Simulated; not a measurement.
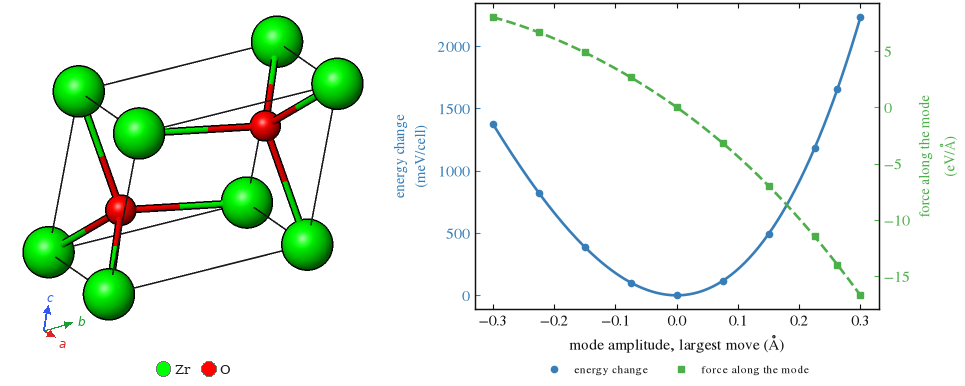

The figure shows the energy change and force along the mode against mode amplitude for ZrO₂, space group Fm-3m (No. 225). The cell is drawn beside the plot.

Structure:
```
CELL_PARAMETERS angstrom
0.00000 2.54472 2.54472
2.54472 0.00000 2.54472
2.54472 2.54472 0.00000
ATOMIC_POSITIONS crystal
Zr 0.00000 0.00000 0.00000
O 0.25000 0.25000 0.25000
O 0.75000 0.75000 0.75000
```

Displacement pattern for amplitude 1 (x, y, z for each atom, in the order of the cell):
| atom | x | y | z |
| --- | --- | --- | --- |
| Zr1 | 0.00 | 0.00 | 0.00 |
| O2 | −0.58 | −0.58 | −0.58 |
| O3 | 0.58 | 0.58 | 0.58 |

Calculation: a normal mode of the cell frozen into a crystal at growing amplitude, by plane-wave density functional theory with PAW datasets, free energies less that of the undisturbed cell; scalar-relativistic. Level: r2SCAN, no spin polarisation.

| setting | value |
| --- | --- |
| wave cutoff | 500 eV |
| k mesh | 8×8×8 |
| occupations | Gaussian |
| smearing width | 0.05 eV |
| k shift | (0, 0, 0) (mesh steps) |
| start | relaxed |

Question: Does the undistorted structure sit at the bottom of the curve?

Answer: Yes: the energy rises on both sides of the starting structure, which is therefore a minimum along this path.

Question: What does the force along the mode do across the range?

Answer: It falls from 8.0 eV/Å at mode amplitude −0.3000 Å to −16.7 eV/Å at 0.3000 Å, and changes sign near 0.000 Å.

Question: What does the calculation give for the harmonic force constant k (E = k x²/2 near the start)?

Answer: 38.7 eV/Å².

Question: What does the calculation give for the phonon wavenumber?

Answer: 574 cm⁻¹.

Time and hardware: 10 of the runs behind this (r2SCAN single point; inputs of 3 atoms) took 3.2 to 7.4 s of wall time each (median 5.7 s), on 2 threads of Intel Xeon at 2.5 GHz (Skylake/Cascade Lake). Launch command: `dft run input.yaml --threads 2 --pin off --max-ram 5120MiB --backend cpu --events-out ev --progress --plain --runs-dir out`. The hosts were shared, and the program was a development build.
